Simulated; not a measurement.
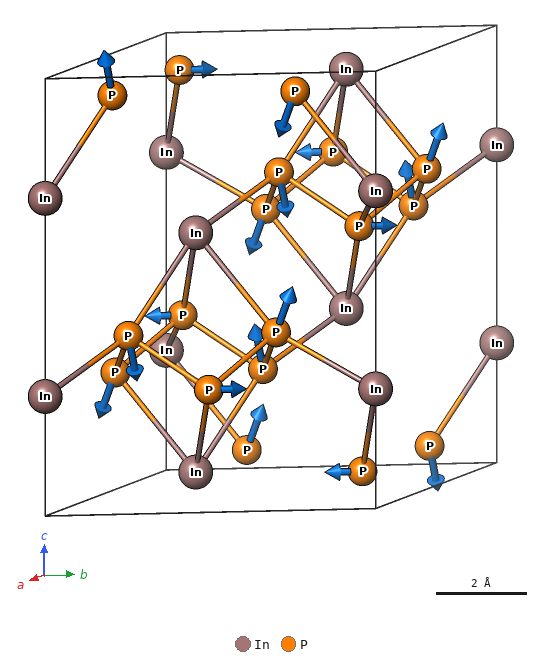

One vibrational mode of solid InP3 at the zone centre. The blue arrows give the relative displacements of the atoms. Style: ball-and-stick. Shown: the conventional cell (3 times the calculation's cell), slightly off an axis. Lengths and directions refer to the drawn axes.

Level of theory: DFT PBEsol, scalar-relativistic, plane waves, PAW.

The input:
```yaml
crystal:
  lattice:
    - [3.7164598275, 2.1456990818, 3.2769439568]
    - [-3.7164598275, 2.1456990818, 3.2769439568]
    - [0.0, -4.2913981636, 3.2769439569]
  atoms:
    - { symbol: In, position: [0.2735219522, 0.2735219522, 0.2735219522] }
    - { symbol: In, position: [0.7264780478, 0.7264780478, 0.7264780478] }
    - { symbol: P, position: [0.7947265568, 0.2414630346, 0.7947265568] }
    - { symbol: P, position: [0.7947265568, 0.7947265568, 0.2414630346] }
    - { symbol: P, position: [0.2414630346, 0.7947265568, 0.7947265568] }
    - { symbol: P, position: [0.2052734432, 0.7585369654, 0.2052734432] }
    - { symbol: P, position: [0.7585369654, 0.2052734432, 0.2052734432] }
    - { symbol: P, position: [0.2052734432, 0.2052734432, 0.7585369654] }
basis:
  ecutwfc: 420
kpoints:
  mp_grid: { grid: [6, 6, 6] }
hamiltonian:
  xc: pbesol
scf:
  occupations: { method: fermi_dirac, width: 0.15 }
output:
  eigenvalues: true
phonons:
  method: dfpt
  eigenvectors: true
  qmesh: [2, 2, 2]
  temperatures: { t_max: 1000, t_step: 100 }
  qpath:
    path:
      - [[0.0, 0.0, 0.0], [0.5, 0.5, 0.5], [0.54750298, 0.45249702, 0.5]]
      - [[0.5, -0.45249702, 0.45249702], [0.5, 0.0, 0.0], [0.0, 0.0, 0.0], [0.47624851, -0.47624851, 0.0]]
      - [[0.52375149, 0.0, 0.47624851], [0.5, 0.0, 0.5], [0.0, 0.0, 0.0]]
    npoints: 8
```

Launched with:
```bash
dft run input.yaml --threads 4 --pin off --max-ram 12288MiB --backend cpu --events-out ev --progress --plain --runs-dir out
```

The frequencies depend somewhat on the k-mesh and the smearing.

Describe the mode and give its frequency.

Answer. This is the E_g mode (doubly degenerate; one member of the set is drawn) at 142 cm⁻¹, optical level 6 of 14, counted from below, Raman-active by symmetry. The In atoms hardly move; atoms of one kind move against one another, with no net shift of their sublattice; it mainly bends the In–P, P–P bonds.

Run time: the PBEsol phonon run behind this took 4.7 min of wall time on 4 threads of Intel Xeon Platinum 8375C (Ice Lake), with a peak memory of 1.9 GiB. The host was shared with other jobs. The program was a development build.
